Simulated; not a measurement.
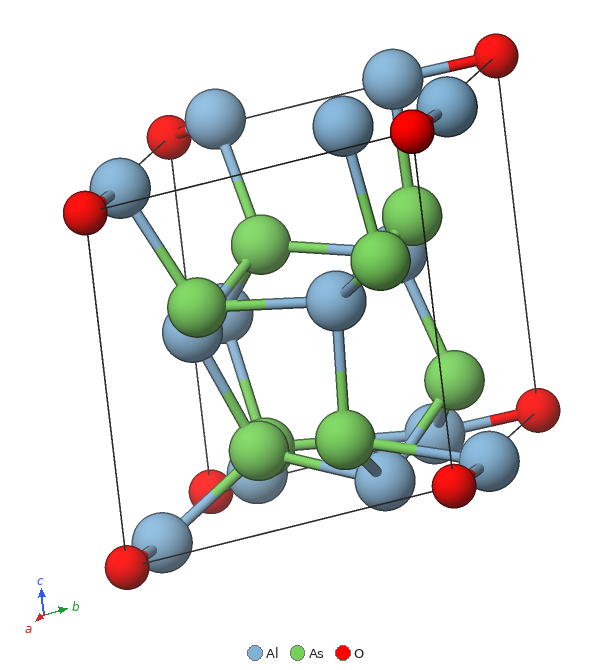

Crystal structure, ball-and-stick style, seen slightly off an axis. The parallelepiped is the simulation cell. A few atoms beyond the faces are included.

What can be read from this drawing?

This is Al8As8O. The structure is triclinic, space group P1. In the cell are 8 Al, 8 As, 1 O, which makes 1 formula unit.

Provenance: a structure listed in the Materials Project, repeated into a supercell with a point defect put in. Later steps of the study changed the cell or its atoms. The program was used for an electronic-structure calculation on it.

Run time: the PBEsol path search behind this (17 atoms in its input) took 16 min of wall time on 4 threads of Arm Neoverse V1, with a peak memory of 2.1 GiB. The host was shared, so the time is rough. The program was a development build.
